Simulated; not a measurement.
# Single-point calculation, with input and output: Ti12Cl (part 3 of 3)

Ti12Cl (slab, 13 atoms in the cell); DFT PBE, scalar-relativistic, plane waves, PAW, PAW set soft_1; cutoff 420 eV, 5×6×1 k-mesh, Gaussian smearing of 0.1 eV, collinear spins. The structure derives from a Materials Project entry. The run did not end well.

Geometry of the input (Å; fractional positions):
```
5.6639  0.0000  0.0000
0.0000  4.5793  0.0000
0.0000  0.0000  23.5507
Ti 0.2500  0.0000  0.1698
Ti 0.7500  0.0000  0.1698
Ti 0.0000  0.5000  0.2260
Ti 0.5000  0.5000  0.2260
Ti 0.2500  0.0000  0.2821
Ti 0.7500  0.0000  0.2821
Ti 0.2500  0.5000  0.3395
Ti 0.7500  0.5000  0.3395
Ti 0.0000  0.0000  0.3940
Ti 0.5000  0.0000  0.3940
Ti 0.2500  0.5000  0.4480
Ti 0.7500  0.5000  0.4480
Cl 0.3750  0.7500  0.5461
```

Output, continued
```
iteration 42: the SCF's residuals had fallen too slowly under its mixing. It goes on by minimising its free energy, and can end on another state than longer mixing would; under `scf.algorithm: density_mixing` no SCF does so, but by `scf.convergence.dm_fallback`
SCF iter  43: F=—  HF=-31070.813758 eV  |F-HF|=—  |Δ(HF+E_count)|=   2.37e-5  Δρ=3.42e-5 (↑3.25e-5 ↓3.42e-5)  dr2=1.32e-5  dr2_m=4.85e-6  M=0.070 μB ∫|m|=0.483 μB  ethr=1.00e-12  p=-0.344 e·Å  D=-1.02e-1 V/Å  ΔV_dip=2.40 eV  dr2_dipole=1.89e-6  V_vac-E_F(+/−)=5.79/3.39 eV  ⟨swp⟩=7.2  Hψ=26301  notcnv=0
SCF iter  44: F=—  HF=-31070.813827 eV  |F-HF|=—  |Δ(HF+E_count)|=   6.92e-5  Δρ=3.26e-5 (↑3.26e-5 ↓3.00e-5)  dr2=5.26e-5  dr2_m=2.35e-6  M=0.113 μB ∫|m|=0.572 μB  ethr=1.00e-12  p=-0.344 e·Å  D=-1.02e-1 V/Å  ΔV_dip=2.40 eV  dr2_dipole=1.41e-5  V_vac-E_F(+/−)=5.79/3.39 eV  ⟨swp⟩=7.1  Hψ=22050  notcnv=0
SCF iter  45: F=—  HF=-31070.813883 eV  |F-HF|=—  |Δ(HF+E_count)|=   5.57e-5  Δρ=1.47e-5 (↑1.09e-5 ↓1.47e-5)  dr2=7.97e-6  dr2_m=6.08e-7  M=0.169 μB ∫|m|=0.770 μB  ethr=1.00e-12  p=-0.344 e·Å  D=-1.02e-1 V/Å  ΔV_dip=2.40 eV  dr2_dipole=3.17e-6  V_vac-E_F(+/−)=5.80/3.39 eV  ⟨swp⟩=7.7  Hψ=18768  notcnv=0
SCF iter  46: F=—  HF=-31070.813888 eV  |F-HF|=—  |Δ(HF+E_count)|=   5.68e-6  Δρ=1.24e-5 (↑1.24e-5 ↓8.65e-6)  dr2=5.13e-6  dr2_m=1.81e-7  M=0.163 μB ∫|m|=0.783 μB  ethr=1.00e-12  p=-0.344 e·Å  D=-1.02e-1 V/Å  ΔV_dip=2.40 eV  dr2_dipole=7.36e-7  V_vac-E_F(+/−)=5.79/3.39 eV  ⟨swp⟩=4.2  Hψ=16287  notcnv=0
SCF iter  47: F=—  HF=-31070.813889 eV  |F-HF|=—  |Δ(HF+E_count)|=   1.29e-6  Δρ=4.41e-6 (↑4.15e-6 ↓4.41e-6)  dr2=3.53e-7  dr2_m=6.43e-8  M=0.159 μB ∫|m|=0.789 μB  ethr=1.00e-12  p=-0.344 e·Å  D=-1.02e-1 V/Å  ΔV_dip=2.40 eV  dr2_dipole=9.10e-10  V_vac-E_F(+/−)=5.79/3.39 eV  ⟨swp⟩=3.6  Hψ=13835  notcnv=0
SCF iter  48: F=—  HF=-31070.813890 eV  |F-HF|=—  |Δ(HF+E_count)|=   4.90e-7  Δρ=2.30e-6 (↑2.30e-6 ↓1.91e-6)  dr2=2.12e-7  dr2_m=1.26e-8  M=0.158 μB ∫|m|=0.793 μB  ethr=1.00e-12  p=-0.344 e·Å  D=-1.02e-1 V/Å  ΔV_dip=2.40 eV  dr2_dipole=6.48e-8  V_vac-E_F(+/−)=5.79/3.39 eV  ⟨swp⟩=2.9  Hψ=13148  notcnv=0
SCF iter  49: F=—  HF=-31070.813890 eV  |F-HF|=—  |Δ(HF+E_count)|=   1.21e-7  Δρ=1.08e-6 (↑1.05e-6 ↓1.08e-6)  dr2=1.05e-7  dr2_m=3.21e-9  M=0.158 μB ∫|m|=0.797 μB  ethr=1.00e-12  p=-0.344 e·Å  D=-1.02e-1 V/Å  ΔV_dip=2.40 eV  dr2_dipole=4.26e-8  V_vac-E_F(+/−)=5.79/3.39 eV  ⟨swp⟩=1.2  Hψ=10627  notcnv=0
SCF iter  50: F=—  HF=-31070.813890 eV  |F-HF|=—  |Δ(HF+E_count)|=   3.86e-8  Δρ=6.45e-7 (↑6.19e-7 ↓6.45e-7)  dr2=2.41e-8  dr2_m=1.01e-9  M=0.158 μB ∫|m|=0.799 μB  ethr=1.00e-12  p=-0.344 e·Å  D=-1.02e-1 V/Å  ΔV_dip=2.40 eV  dr2_dipole=6.15e-9  V_vac-E_F(+/−)=5.79/3.39 eV  ⟨swp⟩=1.9  Hψ=10465  notcnv=0
SCF iter  51: F=—  HF=-31070.813890 eV  |F-HF|=—  |Δ(HF+E_count)|=   1.31e-8  Δρ=3.77e-7 (↑3.36e-7 ↓3.77e-7)  dr2=1.11e-8  dr2_m=4.49e-10  M=0.158 μB ∫|m|=0.801 μB  ethr=1.00e-12  p=-0.344 e·Å  D=-1.02e-1 V/Å  ΔV_dip=2.40 eV  dr2_dipole=3.23e-9  V_vac-E_F(+/−)=5.79/3.39 eV  ⟨swp⟩=1.2  Hψ=9734  notcnv=0
SCF iter  52: F=—  HF=-31070.813890 eV  |F-HF|=—  |Δ(HF+E_count)|=   4.69e-9  Δρ=4.08e-7 (↑4.08e-7 ↓3.10e-7)  dr2=1.06e-8  dr2_m=1.85e-10  M=0.158 μB ∫|m|=0.801 μB  ethr=1.00e-12  p=-0.344 e·Å  D=-1.02e-1 V/Å  ΔV_dip=2.40 eV  dr2_dipole=2.73e-9  V_vac-E_F(+/−)=5.79/3.39 eV  ⟨swp⟩=1.1  Hψ=9204  notcnv=0
SCF iter  53: F=-31070.813890 eV  HF=-31070.813890 eV  |F-HF|=5.30e-9  |Δ(HF+E_count)|=   1.47e-9  Δρ=2.30e-7 (↑2.01e-7 ↓2.30e-7)  dr2=5.49e-9  dr2_m=4.52e-11  M=0.158 μB ∫|m|=0.802 μB  ethr=1.00e-12  p=-0.344 e·Å  D=-1.02e-1 V/Å  ΔV_dip=2.40 eV  dr2_dipole=7.46e-12  V_vac-E_F(+/−)=5.79/3.39 eV  ⟨swp⟩=1.2  Hψ=8868  notcnv=0
SCF iter  54: F=-31070.813890 eV  HF=-31070.813890 eV  |F-HF|=5.28e-9  |Δ(HF+E_count)|=  7.28e-12  Δρ=2.30e-7 (↑2.01e-7 ↓2.30e-7)  dr2=5.49e-9  dr2_m=4.52e-11  M=0.158 μB ∫|m|=0.802 μB  ethr=1.00e-12  p=-0.344 e·Å  D=-1.02e-1 V/Å  ΔV_dip=2.40 eV  dr2_dipole=7.46e-12  V_vac-E_F(+/−)=5.79/3.39 eV  ⟨swp⟩=1.1  Hψ=8834  notcnv=0
SCF 1 converged in 54 iterations: F = -31070.813890 eV  dr2 = 5.49e-9
  greatest PAW one-centre occupation: 0.999 electrons in one spin orbital (limit 2), on the Ti atom at site 3 (counted from 0), in its partial waves of l = 0
```

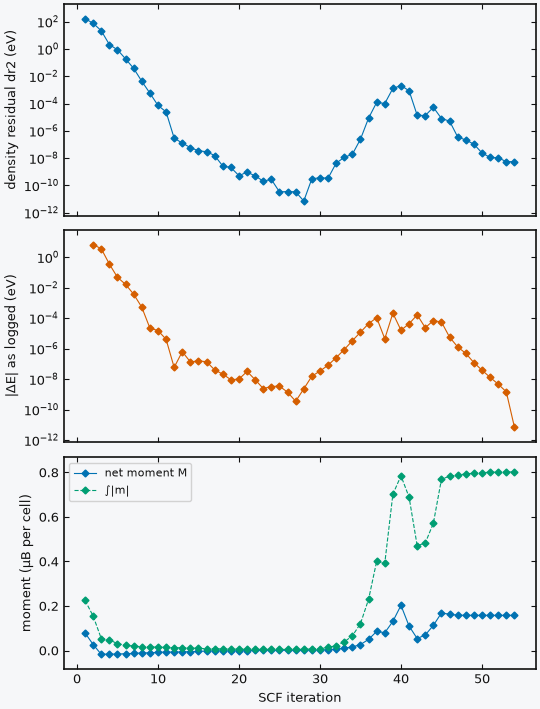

*Convergence of the self-consistent field: density residual dr2, size of the energy change and magnetic moment against the SCF iteration.*

The run ended after 54 iterations. The net moment goes from 0.1 to 0.2 μB per cell.

```
Step cancelled. What follows is not a result of the run: it is the report of the last solve that finished, which converged after 54 SCF iterations.
Stability not told: the SCF's own minimisation came to no verdict on its close; the lowest value that the minimisation read is 1.2e-1 (residual 9.5e-2): no lower mode is shown, and none is ruled out
Magnetization: 0.1578 μB (75.5789 up, 75.4211 down)
Absolute magnetization: 0.8180 μB (∫|ρ↑−ρ↓|, with the PAW one-centre terms)
Spin contamination: 0.0876 ħ² per cell (⟨S²⟩ above its minimum at these occupations)
Per-site moments (μB) at R_I (Å): [(0.04087904936216316, 1.090603560991614), (-0.013828057692869985, 1.090603560991614), (-0.007821871584214997, 1.168188773895), (-0.007879977042661463, 1.168188773895), (0.01483091323445364, 1.090603560991614), (0.015856796884585845, 1.090603560991614), (-0.0011081309794950956, 1.0541502954480428), (0.008908625093412658, 1.0541502954480428), (-0.018268506213750677, 1.168188773895), (-0.000790142722561752, 1.168188773895), (-0.1595981803188723, 1.0541502954480428), (0.24744794561545638, 1.0541502954480428), (0.0015203870586943174, 1.1028498774367765)]
Free energy (F): -31070.813890 eV
Harris-Foulkes:  -31070.813890 eV  (|F-HF|=5.28e-9)
Internal energy: -31070.722228 eV  (E = F + TS)
E sigma→0 (E₀):  -31070.768059 eV
Entropy (-TS):   -0.091662 eV (-7.051 meV/atom)
Fermi energy:    1.893207 eV
Dipole field:    D = -0.102010 V/Å  (p = -0.344357 e·Å, saw-weighted, corrected)
Work function:   Φ+ = 5.7947 eV   Φ− = 3.3922 eV
Levels:          The Fermi level and band energies are counted from a zero that moves with the ramp; work functions are not
--- Per-component energies (eV) ---
  E_band       = -3563.617776
  E_kinetic    = 3515.630798
  E_local      = -137028.704688  (includes V_loc(G=0)·N_el)
  E_nonlocal   = 761.821503
  E_hartree    = 66571.010957
  E_xc         = -1491.714977
  E_vxc        = -1848.721859  (∫ρ·V_xc dr)
  E_paw        = -13166.767566  (= ΣΔE_a)
  E_vpaw       = -2092.220642  (= ΣTr[D̂ρ^β])
  E_aug_tail   = -0.000833  (compensation charges beyond the density's cutoff)
  E_efield     = 0.017564  (sawtooth field / dipole correction)
  E_vefield    = -13.427516  (∫n·V_field dr)
  E_ewald      = 49767.985014
  E_smearing   = -0.091662  (= −TS)
  E_closure    = 0.000000  (closes the sum)
  Σ components = -31070.813890   (vs F -31070.813890, Δ=0.00e0)
--- Forces (eV/Å), atoms counted from 1 ---
  atom   1  Ti     0.00549763    -0.00268585     0.39849117
  atom   2  Ti    -0.00336418    -0.00061224     0.39034718
  atom   3  Ti     0.00301678     0.01157273    -0.02503327
  atom   4  Ti    -0.00204235     0.01723179    -0.04078527
  atom   5  Ti     0.01541388    -0.04107998    -0.34576599
  atom   6  Ti    -0.01197132    -0.00990682    -0.40510061
  atom   7  Ti    -0.00924875    -0.01325869    -0.12017094
  atom   8  Ti     0.00753101    -0.03266799     0.07307177
  atom   9  Ti    -0.08301555     0.00376484    -0.19075371
  atom  10  Ti     0.03095002     0.06234855    -0.13691079
  atom  11  Ti     0.21312547     0.77591210     1.56385750
  atom  12  Ti    -0.17933975     0.17082824     0.61135865
  atom  13  Cl     0.01344677    -0.94144489    -1.77260398
  max |Σ_I F_I| component: 1.79e-6 eV/Å
--- Band table (eV; the first three rows and the last of 32) ---
  k-point 0 ↑: bands = ["-55.1251", "-55.0547", "-54.9900", "-54.9134", "-54.9038", "-54.8620", "-54.8539", "-54.7797", "-54.6677", "-54.6186", "-54.5491", "-54.4959", "-31.6371", "-31.5536", "-31.5238", "-31.4860", "-31.4293", "-31.4166", "-31.4102", "-31.3918", "-31.3111", "-31.2937", "-31.2435", "-31.2378", "-31.2354", "-31.2192", "-31.1898", "-31.1578", "-31.1225", "-31.1170", "-31.1092", "-31.0867", "-31.0498", "-31.0337", "-31.0193", "-30.9873", "-30.9761", "-30.9366", "-30.8861", "-30.8423", "-30.8224", "-30.8035", "-30.7220", "-30.6839", "-30.6546", "-30.6512", "-30.5998", "-30.5891", "-12.5211", "-3.6679", "-2.4704", "-1.4331", "-0.8665", "-0.7079", "-0.4485", "-0.4139", "-0.3097", "-0.2751", "-0.1679", "0.0159", "0.0820", "0.3844", "0.4083", "0.4794", "0.5954", "0.6194", "1.0667", "1.0930", "1.1598", "1.2027", "1.2216", "1.2618", "1.3300", "1.6000", "1.7294", "1.8946", "1.9912", "2.0588", "2.1154", "2.2008", "2.2451", "2.4183", "2.5984", "2.6149", "2.6766", "2.7332", "2.9703", "3.0204", "3.0702", "3.2046", "3.4221", "3.4409"]
  k-point 1 ↑: bands = ["-55.1245", "-55.0532", "-54.9899", "-54.9140", "-54.9020", "-54.8620", "-54.8557", "-54.7796", "-54.6627", "-54.6123", "-54.5560", "-54.5023", "-31.6416", "-31.5641", "-31.5224", "-31.4913", "-31.4344", "-31.4173", "-31.3966", "-31.3767", "-31.3449", "-31.2950", "-31.2862", "-31.2731", "-31.2117", "-31.2010", "-31.1648", "-31.1327", "-31.1244", "-31.1146", "-31.0908", "-31.0761", "-31.0462", "-31.0345", "-30.9960", "-30.9856", "-30.9717", "-30.9516", "-30.8888", "-30.8490", "-30.8297", "-30.8208", "-30.7215", "-30.6734", "-30.6584", "-30.6513", "-30.6103", "-30.5836", "-12.5154", "-3.4393", "-2.3029", "-1.4108", "-0.8519", "-0.7527", "-0.5000", "-0.4633", "-0.3738", "-0.2737", "-0.0547", "0.0510", "0.2171", "0.2752", "0.3387", "0.3983", "0.5261", "0.7472", "1.0196", "1.1495", "1.1649", "1.2308", "1.2527", "1.3226", "1.4913", "1.5698", "1.7028", "1.8932", "2.0715", "2.2123", "2.2424", "2.2589", "2.2842", "2.4070", "2.5802", "2.6189", "2.6979", "2.8943", "2.9678", "3.1627", "3.1724", "3.2514", "3.2739", "3.3555"]
  k-point 2 ↑: bands = ["-55.1233", "-55.0501", "-54.9896", "-54.9156", "-54.8975", "-54.8620", "-54.8598", "-54.7796", "-54.6497", "-54.5969", "-54.5727", "-54.5180", "-31.6501", "-31.5824", "-31.5143", "-31.5027", "-31.4440", "-31.4339", "-31.4029", "-31.3806", "-31.3481", "-31.3114", "-31.2780", "-31.2648", "-31.2108", "-31.1861", "-31.1716", "-31.1301", "-31.1154", "-31.1080", "-31.0858", "-31.0278", "-31.0189", "-31.0111", "-30.9919", "-30.9854", "-30.9611", "-30.9401", "-30.8956", "-30.8840", "-30.8820", "-30.8220", "-30.7191", "-30.6700", "-30.6594", "-30.6394", "-30.6240", "-30.5833", "-12.5039", "-2.7931", "-1.8707", "-1.3628", "-0.9403", "-0.8216", "-0.7711", "-0.5389", "-0.4489", "-0.2670", "-0.1719", "-0.0759", "0.0008", "0.2817", "0.3611", "0.5942", "0.8172", "0.8457", "1.0523", "1.1030", "1.2744", "1.3379", "1.3489", "1.5350", "1.5681", "1.6519", "1.8276", "1.9030", "2.1719", "2.2724", "2.3569", "2.4091", "2.4294", "2.4669", "2.5403", "2.6114", "2.6495", "2.7690", "3.0407", "3.1323", "3.1697", "3.1883", "3.2095", "3.2659"]
  k-point 15 ↓: bands = ["-55.0589", "-55.0266", "-54.9916", "-54.9022", "-54.8866", "-54.8833", "-54.8467", "-54.8028", "-54.6350", "-54.6174", "-54.5336", "-54.5119", "-31.5420", "-31.5309", "-31.5078", "-31.4272", "-31.3547", "-31.3414", "-31.3347", "-31.3166", "-31.2623", "-31.2550", "-31.2318", "-31.2062", "-31.1876", "-31.1796", "-31.1673", "-31.1244", "-31.1176", "-31.1088", "-31.0946", "-31.0804", "-31.0698", "-31.0475", "-31.0250", "-31.0017", "-30.9827", "-30.9598", "-30.9469", "-30.9144", "-30.8560", "-30.8348", "-30.8186", "-30.7980", "-30.6691", "-30.6381", "-30.5929", "-30.5814", "-12.5115", "-2.6278", "-1.8045", "-1.6648", "-1.2458", "-0.9872", "-0.7461", "-0.5816", "-0.0214", "0.1207", "0.1943", "0.3413", "0.5137", "0.6244", "0.6299", "0.6976", "0.8105", "0.9084", "1.0035", "1.0385", "1.0947", "1.1564", "1.2740", "1.3686", "1.5970", "1.6336", "1.7255", "1.8977", "1.9599", "2.1005", "2.1084", "2.1402", "2.2195", "2.4001", "2.4990", "2.6339", "2.7598", "2.7958", "2.8143", "2.8654", "2.9722", "3.0200", "3.1523", "3.2264"]
End of that report.
Error: SIGTERM received: cancelled by the caller after 0 completed passes of a stability check
```

Outcome

| quantity | value |
| --- | --- |
| outcome | stopped at the time limit |
| hardware | 2 threads of AMD EPYC (Zen 5), 32 GiB of memory available, shared host |
| wall time | 8.5 min (CPU time 17 min) |
| peak memory | 3.8 GiB |

The run was cut off by its time limit, so the output is incomplete.
